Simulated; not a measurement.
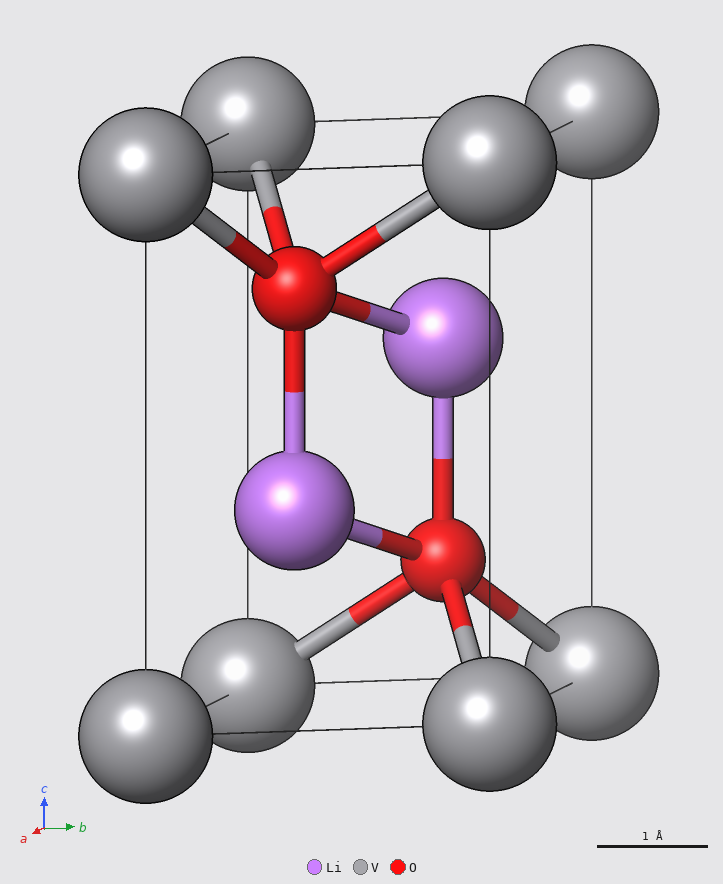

Shown here is a ball-and-stick view of the crystal, taken slightly off an axis. The conventional unit cell is outlined; an atom on or near a face, edge or corner is repeated at each equivalent position.

Cell dimensions are a = 3.230 Å, b = 3.230 Å, c = 5.193 Å, α = 90.00°, β = 90.00°, γ = 120.00°.

What is the formula unit?

Answer. Li₂VO₂. The cell holds 2 Li, 1 V, 2 O, counting shared atoms by their share.

Structure type?

Answer. CaAl₂Si₂ type.

In how many dimensions do the bonds extend?

Answer. With all bonds counted the structure is a three-dimensional framework. Leaving out the bonds to Li, what remains is VO2 layers parallel to (001).

Its origin is a structure listed in the Materials Project. Earlier steps of the study may have refined or changed the cell and positions. A calculation with the program used it as input.

At this level of theory the cell isn't at rest (stretched, at -5 GPa), so its distances can differ from those at equilibrium, the more so the softer the solid.

Time and hardware: the PBE single point behind this (5 atoms in its input) needed 19 s of wall time on one thread of Arm Neoverse V2, with a peak memory of 0.48 GiB. The host was shared, and the program was a development build.
